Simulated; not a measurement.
**Single-point calculation, with input and output: Mo11BTe24 (part 2 of 2)**

Mo11BTe24 (defect cell, 36 atoms in the cell); DFT PBE, scalar-relativistic, plane waves, PAW, spin-polarised; cutoff 420 eV, 2×1×1 k-mesh, Gaussian smearing of 0.05 eV, collinear spins. The structure derives from a Materials Project entry.

Output, continued
```
  k-point 0 ↑: bands = ["-50.3324", "-50.3141", "-50.3102", "-50.2962", "-50.2817", "-50.2796", "-50.2669", "-50.1956", "-50.0776", "-50.0417", ... 116 levels left out ..., "-25.7399", "-25.7274", "-25.6903", "-25.6531", "-25.6409", "-24.5919", "-24.5910", "-24.5868", "-24.5829", "-24.5629", "-24.5008", "-24.4484", "-24.4387", "-24.4142", "-24.3950", "-24.3930", "-24.3902", "-24.3614", "-24.3591", "-24.3580", "-24.3401", "-24.3273", "-24.2971", "-24.2753", "-24.2590", "-24.2360", "-24.2330", "-24.2276", "-24.2090",
      "-24.1778", "-24.1549", "-24.1526", "-24.1448", "-24.1304", "-24.0936", "-24.0785", "-24.0594", "-23.8984", "-2.3287", "-1.9903", "-1.4074", "-1.1414", "-1.0267", "-0.9276", "-0.6695", "-0.6494", "-0.5443", "-0.4965", "-0.3163", "-0.3050", "-0.2675", "-0.2334", "-0.1761", "-0.1557", "-0.1472", "-0.0377", "-0.0098", "0.0993", "0.3005", "0.3069", "0.3485", "0.4477", "3.6141", "5.1528", "5.2540", "5.3910", "5.6065", "5.7163", "5.7303",
      "5.8033", "5.9159", "6.0154", "6.1508", "6.1795", "6.1909", "6.2470", "6.3868", "6.3947", "6.4257", "6.4365", "6.6657", "6.6882", "6.6971", "6.7744", "6.8523", "6.8827", "6.9402", "7.0417", "7.1076", "7.1450", "7.2936", "7.3280", "7.4147", "7.5528", "7.6180", "7.6752", "7.7543", "7.7807", "7.7974", "7.8505", "7.8994", "7.9465", "8.0791", "8.1885", "8.2837", "8.3040", "8.3654", "8.4011", "8.4991",
      "8.5402", "8.5475", "8.5961", "8.7559", "8.8333", "8.9784", "9.0252", "9.0341", "9.0468", "9.0795", "9.1266", "9.1672", "9.1982", "9.2177", "9.3749", "9.4245", "9.4366", "9.4678", "9.5078", "9.5180", "9.5263", "9.5759", "9.7126", "9.7751", "9.7943", "9.8309", "9.9386", "10.0025", "10.1369", "10.1822", "10.2321", "10.3610", "10.4590", "10.5663", "10.8111", "11.0001", "11.1793", "11.2681", "11.3457", "11.4110",
      "11.4947", "11.5302", "11.7585", "11.7718", "11.8725", "12.0179", "12.0837", "12.1661", "12.1845", "12.2459", "12.2670", "12.3207", "12.4715", "12.4807", "12.5156", "12.5966", "12.7153", "12.7736", "12.8465", "12.9025", "12.9376", "12.9880", "13.0045", "13.0388", "13.0991", "13.2440", "13.3367", "13.4630", "13.5261", "13.6082", "13.6726", "13.7284", "13.8159", "13.8536", "13.8727", "13.9923", "14.0022", "14.0460", "14.0949", "14.1583",
      "14.1813", "14.3768", "15.0934", "15.2299", "15.2969", "15.5162", "15.7268", "15.7630", "15.9678", "16.0814", "16.1281"]
  k-point 1 ↑: bands = ["-50.3288", "-50.3242", "-50.2973", "-50.2962", "-50.2927", "-50.2738", "-50.2680", "-50.1955", "-50.0775", "-50.0417", ... 116 levels left out ..., "-25.7398", "-25.7276", "-25.6902", "-25.6535", "-25.6409", "-24.6095", "-24.6019", "-24.5584", "-24.5554", "-24.5357", "-24.5281", "-24.4514", "-24.4258", "-24.4230", "-24.4131", "-24.3871", "-24.3742", "-24.3659", "-24.3588", "-24.3487", "-24.3439", "-24.3338", "-24.2822", "-24.2638", "-24.2607", "-24.2570", "-24.2349", "-24.2101", "-24.2078",
      "-24.1836", "-24.1764", "-24.1508", "-24.1438", "-24.1381", "-24.0902", "-24.0812", "-24.0624", "-23.9081", "-1.9764", "-1.5190", "-1.3921", "-1.3572", "-1.1947", "-1.0430", "-0.8301", "-0.7295", "-0.7111", "-0.6341", "-0.6111", "-0.4547", "-0.3269", "-0.2046", "-0.1237", "-0.0442", "-0.0359", "-0.0220", "0.0006", "0.1314", "0.2082", "0.2201", "0.3462", "0.4011", "3.6837", "5.6011", "5.7688", "5.8070", "5.8858", "5.9115", "5.9259",
      "6.0616", "6.1127", "6.1473", "6.1694", "6.2027", "6.3014", "6.3232", "6.3936", "6.4993", "6.5012", "6.6282", "6.7108", "6.8537", "6.8943", "6.9357", "6.9582", "7.0077", "7.0225", "7.0476", "7.1262", "7.2004", "7.2773", "7.3368", "7.4364", "7.4580", "7.6816", "7.6989", "7.7215", "7.8066", "7.8572", "7.9112", "8.0136", "8.0815", "8.0954", "8.1551", "8.1991", "8.2077", "8.2233", "8.2801", "8.3349",
      "8.4046", "8.4169", "8.4737", "8.5802", "8.6986", "8.7742", "8.7780", "8.8233", "8.8593", "9.0600", "9.1563", "9.1647", "9.1761", "9.2146", "9.2174", "9.2369", "9.2669", "9.3135", "9.3379", "9.4050", "9.4560", "9.5124", "9.5583", "9.6530", "9.6655", "9.7804", "9.8009", "9.8096", "9.8550", "9.9738", "10.1141", "10.1553", "10.2616", "10.3119", "10.4085", "10.5878", "10.9739", "11.0828", "11.1322", "11.2068",
      "11.5418", "11.5637", "11.6196", "11.7859", "11.8404", "11.8838", "11.9729", "12.0945", "12.1157", "12.1269", "12.1709", "12.2480", "12.2759", "12.3231", "12.3814", "12.4109", "12.4161", "12.4734", "12.5029", "12.6009", "12.7393", "12.8172", "12.8894", "12.9073", "12.9279", "13.0221", "13.1391", "13.1826", "13.2092", "13.3249", "13.3558", "13.4623", "13.5960", "13.7260", "13.9450", "14.1029", "14.1595", "14.1883", "14.1953", "14.2607",
      "14.3482", "14.7867", "15.1845", "15.5022", "15.8900", "15.9916", "16.1230", "16.1915", "16.2877", "16.4227", "16.5215"]
  k-point 0 ↓: bands = ["-50.3324", "-50.3141", "-50.3102", "-50.2962", "-50.2817", "-50.2796", "-50.2669", "-50.1956", "-50.0776", "-50.0417", ... 116 levels left out ..., "-25.7399", "-25.7274", "-25.6903", "-25.6531", "-25.6409", "-24.5919", "-24.5910", "-24.5868", "-24.5829", "-24.5629", "-24.5008", "-24.4484", "-24.4387", "-24.4142", "-24.3950", "-24.3930", "-24.3902", "-24.3614", "-24.3591", "-24.3580", "-24.3401", "-24.3273", "-24.2971", "-24.2753", "-24.2590", "-24.2360", "-24.2330", "-24.2276", "-24.2090",
      "-24.1778", "-24.1549", "-24.1526", "-24.1448", "-24.1304", "-24.0936", "-24.0785", "-24.0594", "-23.8984", "-2.3287", "-1.9903", "-1.4074", "-1.1414", "-1.0267", "-0.9276", "-0.6695", "-0.6494", "-0.5443", "-0.4965", "-0.3163", "-0.3050", "-0.2675", "-0.2334", "-0.1761", "-0.1557", "-0.1472", "-0.0377", "-0.0098", "0.0993", "0.3005", "0.3069", "0.3485", "0.4477", "3.6141", "5.1528", "5.2540", "5.3910", "5.6065", "5.7163", "5.7303",
      "5.8033", "5.9159", "6.0154", "6.1508", "6.1795", "6.1909", "6.2470", "6.3868", "6.3947", "6.4257", "6.4365", "6.6657", "6.6882", "6.6971", "6.7744", "6.8523", "6.8827", "6.9402", "7.0417", "7.1076", "7.1450", "7.2936", "7.3280", "7.4147", "7.5528", "7.6180", "7.6752", "7.7543", "7.7807", "7.7974", "7.8505", "7.8994", "7.9465", "8.0791", "8.1885", "8.2837", "8.3040", "8.3654", "8.4011", "8.4991",
      "8.5402", "8.5475", "8.5961", "8.7559", "8.8333", "8.9784", "9.0252", "9.0341", "9.0468", "9.0795", "9.1266", "9.1672", "9.1982", "9.2177", "9.3749", "9.4245", "9.4366", "9.4678", "9.5078", "9.5180", "9.5263", "9.5759", "9.7126", "9.7751", "9.7943", "9.8309", "9.9386", "10.0025", "10.1369", "10.1822", "10.2321", "10.3610", "10.4590", "10.5663", "10.8111", "11.0001", "11.1793", "11.2681", "11.3457", "11.4110",
      "11.4947", "11.5302", "11.7585", "11.7718", "11.8725", "12.0179", "12.0837", "12.1661", "12.1845", "12.2459", "12.2670", "12.3207", "12.4715", "12.4807", "12.5156", "12.5966", "12.7153", "12.7736", "12.8465", "12.9025", "12.9376", "12.9880", "13.0045", "13.0388", "13.0991", "13.2440", "13.3367", "13.4630", "13.5261", "13.6082", "13.6726", "13.7284", "13.8159", "13.8536", "13.8727", "13.9923", "14.0022", "14.0460", "14.0949", "14.1583",
      "14.1813", "14.3768", "15.0934", "15.2299", "15.2969", "15.5162", "15.7268", "15.7630", "15.9678", "16.0814", "16.1281"]
  k-point 1 ↓: bands = ["-50.3288", "-50.3242", "-50.2973", "-50.2962", "-50.2927", "-50.2738", "-50.2680", "-50.1955", "-50.0775", "-50.0417", ... 116 levels left out ..., "-25.7398", "-25.7276", "-25.6902", "-25.6535", "-25.6409", "-24.6095", "-24.6019", "-24.5584", "-24.5554", "-24.5357", "-24.5281", "-24.4514", "-24.4258", "-24.4230", "-24.4131", "-24.3871", "-24.3742", "-24.3659", "-24.3588", "-24.3487", "-24.3439", "-24.3338", "-24.2822", "-24.2638", "-24.2607", "-24.2570", "-24.2349", "-24.2101", "-24.2077",
      "-24.1836", "-24.1764", "-24.1508", "-24.1438", "-24.1381", "-24.0902", "-24.0812", "-24.0624", "-23.9081", "-1.9764", "-1.5190", "-1.3921", "-1.3572", "-1.1947", "-1.0430", "-0.8301", "-0.7295", "-0.7111", "-0.6341", "-0.6111", "-0.4547", "-0.3269", "-0.2046", "-0.1237", "-0.0442", "-0.0359", "-0.0220", "0.0006", "0.1314", "0.2082", "0.2201", "0.3462", "0.4011", "3.6837", "5.6011", "5.7688", "5.8070", "5.8858", "5.9115", "5.9259",
      "6.0616", "6.1127", "6.1473", "6.1694", "6.2027", "6.3014", "6.3232", "6.3936", "6.4993", "6.5012", "6.6282", "6.7108", "6.8537", "6.8943", "6.9357", "6.9582", "7.0077", "7.0225", "7.0476", "7.1262", "7.2004", "7.2773", "7.3368", "7.4364", "7.4580", "7.6816", "7.6989", "7.7215", "7.8066", "7.8572", "7.9112", "8.0136", "8.0815", "8.0954", "8.1551", "8.1991", "8.2077", "8.2233", "8.2801", "8.3349",
      "8.4046", "8.4169", "8.4737", "8.5802", "8.6986", "8.7742", "8.7780", "8.8233", "8.8593", "9.0600", "9.1563", "9.1647", "9.1761", "9.2146", "9.2174", "9.2369", "9.2669", "9.3135", "9.3379", "9.4050", "9.4560", "9.5124", "9.5583", "9.6530", "9.6655", "9.7804", "9.8009", "9.8096", "9.8550", "9.9738", "10.1141", "10.1553", "10.2616", "10.3119", "10.4085", "10.5878", "10.9739", "11.0828", "11.1322", "11.2068",
      "11.5418", "11.5637", "11.6196", "11.7859", "11.8404", "11.8838", "11.9729", "12.0945", "12.1157", "12.1269", "12.1709", "12.2480", "12.2759", "12.3231", "12.3814", "12.4109", "12.4161", "12.4734", "12.5029", "12.6009", "12.7393", "12.8172", "12.8894", "12.9073", "12.9279", "13.0221", "13.1391", "13.1826", "13.2092", "13.3249", "13.3558", "13.4623", "13.5960", "13.7260", "13.9450", "14.1029", "14.1595", "14.1883", "14.1953", "14.2607",
      "14.3482", "14.7867", "15.1845", "15.5022", "15.8900", "15.9916", "16.1230", "16.1915", "16.2877", "16.4227", "16.5215"]
--- Löwdin populations: 36 sites ---
  site symbol       q [e]    m [muB]
     0     Te     15.9208    -0.0000
     1     Te     15.9019    -0.0000
     2     Te     16.0337    -0.0000
     3     Te     16.0207    -0.0000
     4     Te     15.9536    -0.0000
     5     Te     15.9160    -0.0000
     6     Te     15.6562     0.0000
     7     Te     15.7084     0.0000
     8     Te     15.8550     0.0000
     9     Te     15.8940    -0.0000
    10     Te     15.6705    -0.0000
    11     Te     15.8845    -0.0000
    12     Te     15.8793    -0.0000
    13     Te     15.8820    -0.0000
    14     Te     15.8888     0.0000
    15     Te     15.8812    -0.0000
    16     Te     15.8746     0.0000
    17     Te     15.8795     0.0000
    18     Te     15.9595    -0.0000
    19     Te     15.9626    -0.0000
    20     Te     15.9586     0.0000
    21     Te     15.9618     0.0000
    22     Te     15.9589    -0.0000
    23     Te     15.9619    -0.0000
    24      B      3.6162    -0.0000
    25     Mo     13.9872    -0.0000
    26     Mo     14.0094    -0.0000
    27     Mo     13.9580     0.0000
    28     Mo     13.9693     0.0000
    29     Mo     13.9870     0.0000
    30     Mo     13.9712    -0.0000
    31     Mo     13.9732     0.0000
    32     Mo     13.9719     0.0000
    33     Mo     13.9717     0.0000
    34     Mo     13.9730    -0.0000
    35     Mo     13.9717    -0.0000
  spilling = 0.004023 (of n_electrons = 541.000000)
--- Bader charges: 36 sites ---
  site symbol  charge [e]  shift [e]    m [muB]
     0     Te     -0.2320     0.0003     0.0000
     1     Te     -0.2549     0.0002     0.0000
     2     Te     -0.3441     0.0001     0.0000
     3     Te     -0.2432     0.0001     0.0000
     4     Te     -0.2271     0.0001     0.0000
     5     Te     -0.2784     0.0002     0.0000
     6     Te     -0.0483     0.0004     0.0000
     7     Te     -0.0805     0.0003     0.0000
     8     Te     -0.2523     0.0004     0.0000
     9     Te     -0.3096     0.0004     0.0000
    10     Te     -0.0441     0.0005     0.0000
    11     Te     -0.2780     0.0003     0.0000
    12     Te     -0.2792     0.0004     0.0000
    13     Te     -0.2810     0.0004     0.0000
    14     Te     -0.2859     0.0004     0.0000
    15     Te     -0.2816     0.0004     0.0000
    16     Te     -0.2745     0.0004     0.0000
    17     Te     -0.2763     0.0004     0.0000
    18     Te     -0.3017     0.0001     0.0000
    19     Te     -0.3049     0.0001     0.0000
    20     Te     -0.3033     0.0001     0.0000
    21     Te     -0.3026     0.0001     0.0000
    22     Te     -0.3028     0.0001     0.0000
    23     Te     -0.3006     0.0001     0.0000
    24      B     -0.3626     0.0025     0.0000
    25     Mo      0.5794     0.0005     0.0000
    26     Mo      0.5687     0.0006     0.0000
    27     Mo      0.6170     0.0006     0.0000
    28     Mo      0.6309     0.0017     0.0000
    29     Mo      0.5643     0.0006     0.0000
    30     Mo      0.5835     0.0005     0.0000
    31     Mo      0.5802     0.0005     0.0000
    32     Mo      0.5810     0.0005     0.0000
    33     Mo      0.5824     0.0005     0.0000
    34     Mo      0.5796     0.0005     0.0000
    35     Mo      0.5824     0.0005     0.0000
  estimated error of the sums over rays = 7.6e-4 e
```

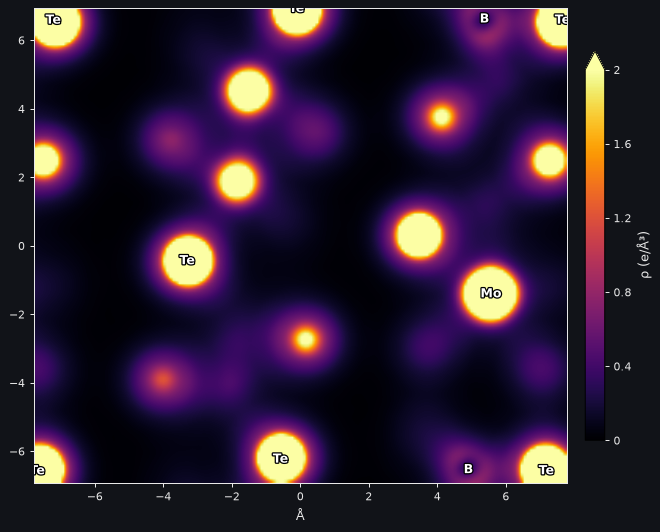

Figure 1. Valence electron density on the (11̄0) plane of the calculation cell. B–Te (2.28 Å): ρ at the midpoint is about 0.61 e/Å³. Away from the nuclei the density in this plane falls to 0.009 e/Å³ at its lowest. The plotted fields are those of the smooth pseudo-waves, so they aren't physical inside the PAW spheres.

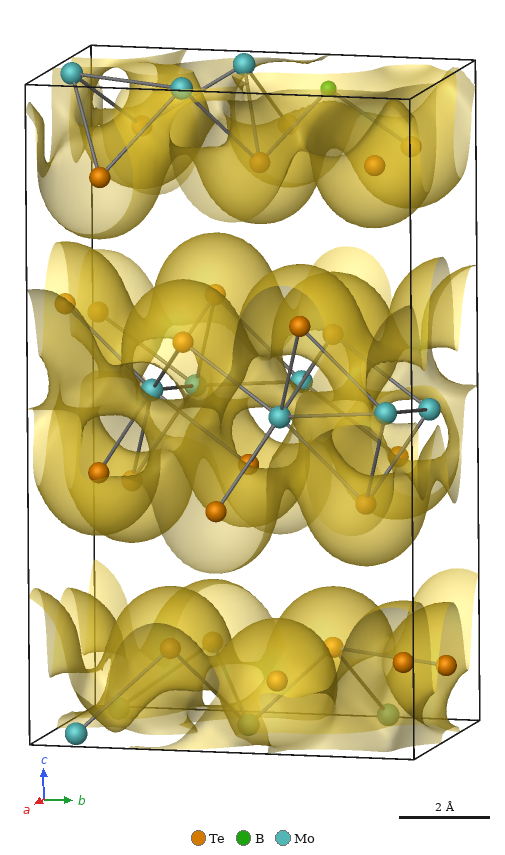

Figure 2. Isosurface of the valence pseudo-density at 0.2 e/Å³ (yellow), seen slightly off an axis. Sticks mark near contacts. The outline is the calculation cell. At this value the density is joined into sheets; it holds about 90 % of the electrons treated as valence (semicore included). On the grid the lowest density along these lines, outside the cores, is 0.62 e/Å³ (B–Te, 2.24 Å), 0.47 e/Å³ (Te–Mo, 2.67 Å), 0.4 e/Å³ (Mo–Mo, 2.80 Å) and 0.27 e/Å³ (Te–Te, 3.05 Å).

Summary

- outcome: converged
- electrons treated: 541
- free energy: −222197.9753 eV
- Fermi energy: 10.892 eV
- gap on the k-point mesh: none (metallic)
- net moment of the cell: 0.00 μB
- integrated absolute moment: 0.00 μB
- largest force (length of the vector): 0.047 eV/Å
- wall time: 62 s (CPU time 7.9 min)
- peak memory: 4.9 GiB

Remarks

The program warns: starting moments were lost or changed. The k-point mesh may be coarse for a cell of this size, so the results may not be converged.

Hardware: 8 threads of Intel Xeon Platinum 8375C (Ice Lake). The host was shared with other jobs. The program was a development build.
